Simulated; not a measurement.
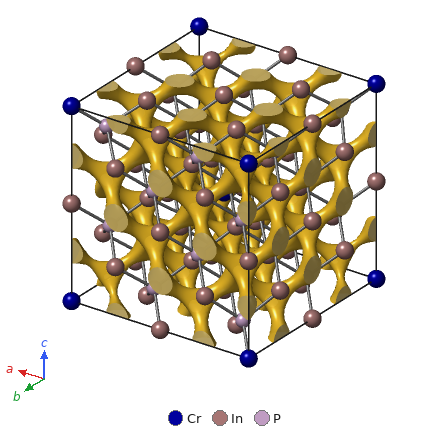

Crystal voids of CrIn15P16 in space group I-43m: the yellow surface encloses the regions where the procrystal electron density, the sum of the densities of spherically averaged neutral Hartree-Fock atoms, is below 0.007 e/bohr³ (1×1×1 cells, view from a free direction). No self-consistent density enters. Pale faces close the region where the drawn box cuts it. From Rb on the atoms have core potentials, so only their outer electrons count. The usual level for crystal voids is 0.002 e/bohr³; this crystal has almost no region below it, so a higher level is used, which marks the interstitial space of lowest density.

Source of the atomic positions: coordinates from a relaxation in a fixed cell with the program, DFT PBE, scalar-relativistic, plane waves, PAW.

```cif
data_structure
_symmetry_space_group_name_H-M 'I-43m'
_symmetry_Int_Tables_number 217
_cell_length_a 11.9196
_cell_length_b 11.9196
_cell_length_c 11.9196
_cell_angle_alpha 90.000
_cell_angle_beta 90.000
_cell_angle_gamma 90.000
_cell_volume 1693.49
loop_
_atom_site_label
_atom_site_type_symbol
_atom_site_symmetry_multiplicity
_atom_site_Wyckoff_symbol
_atom_site_fract_x
_atom_site_fract_y
_atom_site_fract_z
_atom_site_occupancy
Cr1 Cr 2 a 0.00000 0.00000 0.00000 1
In1 In 24 g 0.24731 0.00004 0.75269 1
In2 In 6 b 0.00000 0.50000 0.00000 1
P1 P 8 c 0.61543 0.38457 0.61543 1
P2 P 24 g 0.37534 0.87390 0.87390 1
```

What share of the cell is void by this measure?

The voids take about 13 % of the cell (220 Å³ of 1693.5 Å³) and are bounded by about 750 Å² of surface per cell.

Are the voids connected in the whole crystal?

Where they connect, they form a three-dimensional network.

How low does the density fall, and where?

To about 0.0044 e/bohr³ near 0.25, 0.25, 0.25 (fractional), 2.6 Å from the nearest nucleus.

At what density do the voids first join through the crystal?

At about 0.0057 e/bohr³, as a three-dimensional network.

The PBE relaxation behind this (32 atoms in its input) took 2.6 min of wall time on 4 threads of Arm Neoverse V2, with a peak memory of 3 GiB. The command was `dft run input.yaml --threads 4 --pin off --max-ram 6144MiB --backend cpu --events-out ev --progress --plain --runs-dir out`. The host was shared, so the time is rough. The program was a development build.
